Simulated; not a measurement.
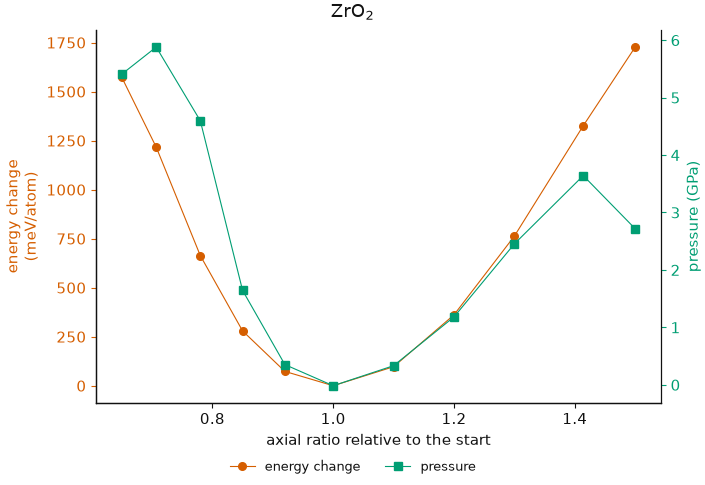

The plot gives the computed energy change and pressure against relative axial ratio for ZrO₂, space group Fm-3m (No. 225).

Cell as given: a = 3.599 Å, b = 3.599 Å, c = 3.599 Å, α = 60.00°, β = 60.00°, γ = 60.00°; 3 atoms.

How it was computed, with an electronic-structure code: deformation of a crystal at fixed volume, lengths along the axis scaled against those across it, fractional coordinates fixed, by plane-wave density functional theory with PAW datasets, free energies less that of the undisturbed cell, pressure positive in compression; scalar-relativistic. Level: r2SCAN, no spin polarisation.

- wave cutoff: 500 eV
- k mesh: 8×8×8
- occupations: Gaussian
- smearing width: 0.05 eV
- k shift: (0, 0, 0) (mesh steps)
- start: relaxed
- path: tetragonal
- axis direction: (0, 0, 1) (Cartesian unit vector)

Tabulate the plotted points.

```json
{"axial ratio relative to the start": "0.650", "energy change (meV/atom)": "1573", "pressure (GPa)": "5.408"}
{"axial ratio relative to the start": "0.707", "energy change (meV/atom)": "1217", "pressure (GPa)": "5.880"}
{"axial ratio relative to the start": "0.780", "energy change (meV/atom)": "664", "pressure (GPa)": "4.597"}
{"axial ratio relative to the start": "0.850", "energy change (meV/atom)": "279", "pressure (GPa)": "1.643"}
{"axial ratio relative to the start": "0.920", "energy change (meV/atom)": "73", "pressure (GPa)": "0.352"}
{"axial ratio relative to the start": "1.000", "energy change (meV/atom)": "0", "pressure (GPa)": "-0.016"}
{"axial ratio relative to the start": "1.100", "energy change (meV/atom)": "97", "pressure (GPa)": "0.333"}
{"axial ratio relative to the start": "1.200", "energy change (meV/atom)": "362", "pressure (GPa)": "1.182"}
{"axial ratio relative to the start": "1.300", "energy change (meV/atom)": "763", "pressure (GPa)": "2.454"}
{"axial ratio relative to the start": "1.414", "energy change (meV/atom)": "1326", "pressure (GPa)": "3.642"}
{"axial ratio relative to the start": "1.500", "energy change (meV/atom)": "1727", "pressure (GPa)": "2.717"}
```

Caveats: gap closes along the scan on a mesh chosen for the insulator.

Time and hardware: 11 of the runs behind this (r2SCAN single point; inputs of 3 atoms) took 8 to 15 s of wall time each (median 10 s), on one thread of Intel Xeon at 2.5 GHz (Skylake/Cascade Lake). Launch command: `dft run input.yaml --threads 1 --pin off --max-ram 2560MiB --backend cpu --events-out ev --progress --plain --runs-dir out`. The hosts were shared with other jobs. The program was a development build.
